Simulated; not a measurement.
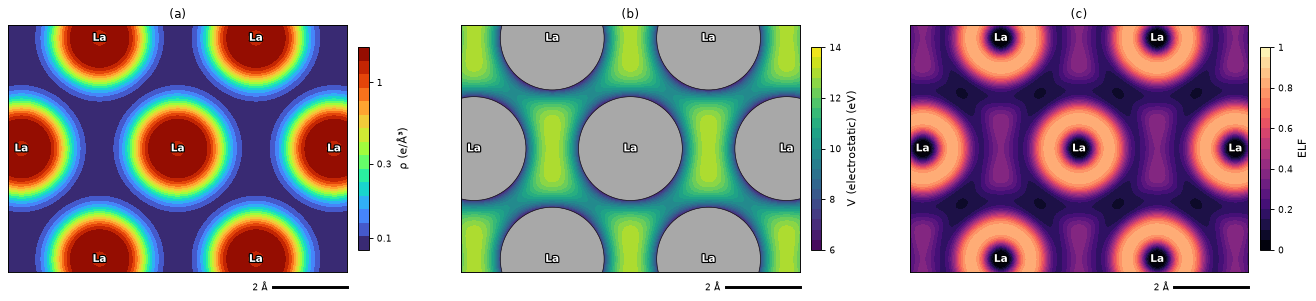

Figure 1: La. (a) valence electron density; (b) electrostatic potential (local pseudopotential plus Hartree) felt by an electron; (c) electron localisation function on the (101) plane of the conventional cell. Grey discs cover the atomic cores in the potential map.

Space group Im-3m; a cell that goes back to a database of computed crystals (as listed there, or changed since), not necessarily the ambient phase; computed pressure about −2 GPa in this cell.

Theory: Kohn-Sham DFT of a periodic cell, PBEsol, built-in PAW.

In a PAW calculation such maps are meaningful between the atoms, not at the nuclei.

What do the fields say about this system?

- The plane passes through La nuclei.
- La–La (3.65 Å): ρ is about 0.1 e/Å³ halfway; the ELF is about 0.10 at the midpoint (no shared electron pair shows on this line).
- Between the atoms the lowest density in this plane is 0.08 e/Å³.
- The features right at La lie inside the PAW spheres, where the map follows smoothed inner orbitals and isn't to be read closely.
- Outside the cores the potential energy rises away from the atoms and is highest about 2.1 Å from the nearest atoms; its zero is arbitrary.

Does the calculation make it a metal, or give it a gap?

It is metallic or semimetallic at this level of theory: no gap opens.

A run of the PBEsol single point behind this needed 0.97 s of wall time on one thread of Intel Xeon at 2.3 GHz, with a peak memory of 0.33 GiB. Command: `dft run input.yaml --threads 1 --pin off --max-ram 3584MiB --backend cpu --events-out ev --progress --plain --runs-dir out`. The host was shared, so the time is rough. The program was a development build.
